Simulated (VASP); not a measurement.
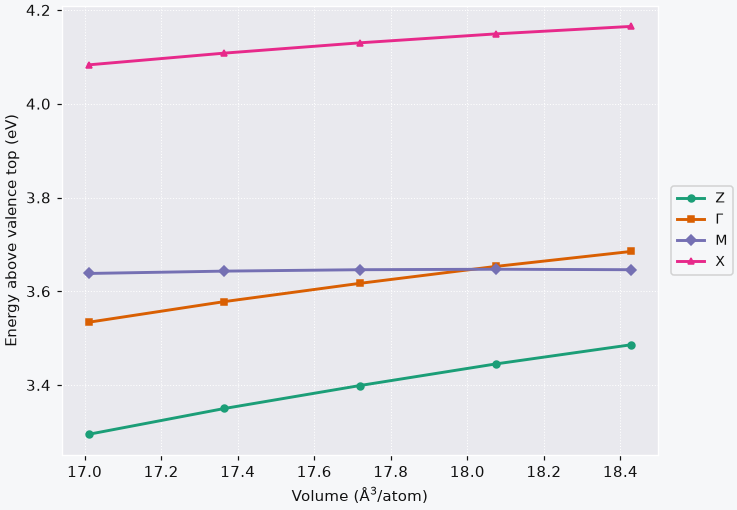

Lowest conduction level at each named k point, counted from the valence-band top at Z.

System: CaHBr, space group P4/nmm, 6 atoms in the cell. The cell is scaled at fixed shape and fractional positions. At 17.72 Å³/atom, a = 3.788 Å, c = 7.408 Å (tetragonal axes). Level of theory: LDA, VASP PAW LDA potentials, release 64 (Br, Ca_sv, H), no spin polarisation, no spin-orbit coupling, 6×6×4 k mesh, 520 eV cutoff, Gaussian smearing of 0.02 eV; code VASP 6.6.1.

Question: How does each level move from 17.01 Å³/atom to 18.43 Å³/atom?

Answer: Z rises by 0.19 eV, Γ rises by 0.15 eV, M stays within 0.01 eV and X rises by 0.08 eV.

Question: Which of these conduction levels is lowest, and does that change?

Answer: The lowest is the one at Z, over the whole range, so among these points the gap stays direct.

Question: What are the deformation potentials dE/d ln V?

Answer: Straight lines against ln V have slopes of +2.4 eV at Z, +1.9 eV at Γ, +0.1 eV at M and +1.0 eV at X.

The values:
| volume | Z (eV) | Γ (eV) | M (eV) | X (eV) | pressure (GPa) |
| --- | --- | --- | --- | --- | --- |
| 17.01 Å³/atom | 3.29 | 3.53 | 3.64 | 4.08 | 2.1 |
| 17.37 Å³/atom | 3.35 | 3.58 | 3.64 | 4.11 | 1.0 |
| 17.72 Å³/atom | 3.40 | 3.62 | 3.65 | 4.13 | −0.1 |
| 18.07 Å³/atom | 3.45 | 3.65 | 3.65 | 4.15 | −1.0 |
| 18.43 Å³/atom | 3.49 | 3.69 | 3.65 | 4.17 | −1.9 |

Spin-orbit coupling is left out, which matters for Br. LDA, GGA and most meta-GGA functionals understate gaps.

Cost: 5 timed runs behind this (LDA equation of state; inputs of 6 atoms) took 21 to 28 s of wall time each (median 24 s), on 2 MPI ranks of Intel Xeon Platinum 8488C (Sapphire Rapids). Launch command: `mpirun -np 2 vasp_std > vasp.out`. The hosts were shared with other jobs.
